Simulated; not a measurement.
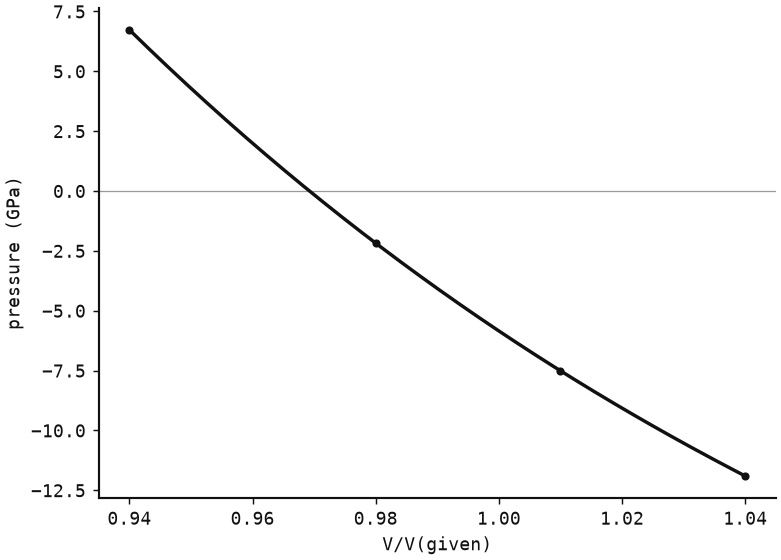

The picture above shows the pressure against V/V(given).

Calculation: periodic Kohn-Sham DFT of a crystal at fixed atoms, scaled to the stated factor times the given cell; pressure positive in compression, energy less spherical unpolarised free atoms. Level: PBEsol.

For which of these solids was it computed?
A. ZnPt, P4/mmm (No. 123), 14.4 Å³/atom
B. Re, R-3m (No. 166), 14.8 Å³/atom
C. ScCuO₂, R-3m (No. 166), 12.8 Å³/atom

A, ZnPt: pressure from −11.9 GPa to 6.7 GPa. The others give: ScCuO₂, pressure from −10.3 GPa to 3.6 GPa; Re, pressure from −24.8 GPa to 9.8 GPa.

For Re, limits of the calculation: field gradient without spin-orbit coupling on heavy atoms; no gap: field gradients move with the k mesh; no spin-orbit coupling on heavy atoms; shape and atomic fractions are frozen while scaling, which makes layered, chain and framework solids too stiff.

For ScCuO₂, limits of the calculation: PAW files made with PBE; shape and atomic fractions are frozen while scaling, which makes layered, chain and framework solids too stiff.

For ZnPt, limits of the calculation: field gradient without spin-orbit coupling on heavy atoms; no gap: field gradients move with the k mesh; no spin-orbit coupling on heavy atoms; shape and atomic fractions are frozen while scaling, which makes layered, chain and framework solids too stiff.

Timing: 12 timed runs behind this (inputs of 2 to 4 atoms) needed 11 s to 4 min of wall time each (median 14 s), on one thread of Arm Neoverse V1 or Arm Neoverse V2. Launch command of the longest: `dft run input.yaml --threads 1 --pin off --max-ram 6144MiB --backend cpu --events-out ev --progress --plain --runs-dir out`. The hosts were shared with other jobs. The program was a development build.
